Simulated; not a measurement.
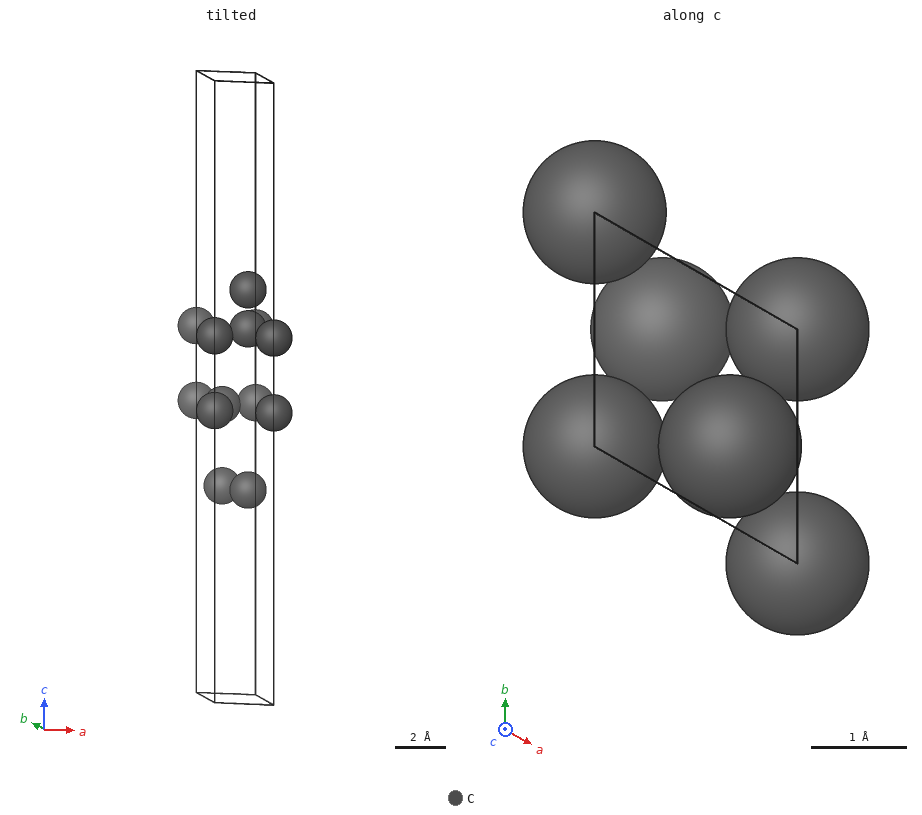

View slightly off an axis and along the c axis, drawn as a space-filling model. Lines trace the edges of the simulation cell. Cell: a = 2.465 Å, b = 2.465 Å, c = 25.699 Å, α = 90.00°, β = 90.00°, γ = 120.00°.

What is this?

The element is carbon. The cell holds seven atoms.

The structure was taken from a structure based on an entry of the Crystallography Open Database, from which, or from its relaxed cell, a slab was cut and an adsorbate added. The atoms were relaxed in a fixed cell with DFT PBE+D3(BJ), scalar-relativistic, plane waves, PAW, but for two held in place.

Cost: the PBE+D3(BJ) relaxation behind this (7 atoms in its input) took 4.5 min of wall time on one thread of Arm Neoverse N1, with a peak memory of 0.41 GiB. The host was shared with other jobs. The program was a development build.
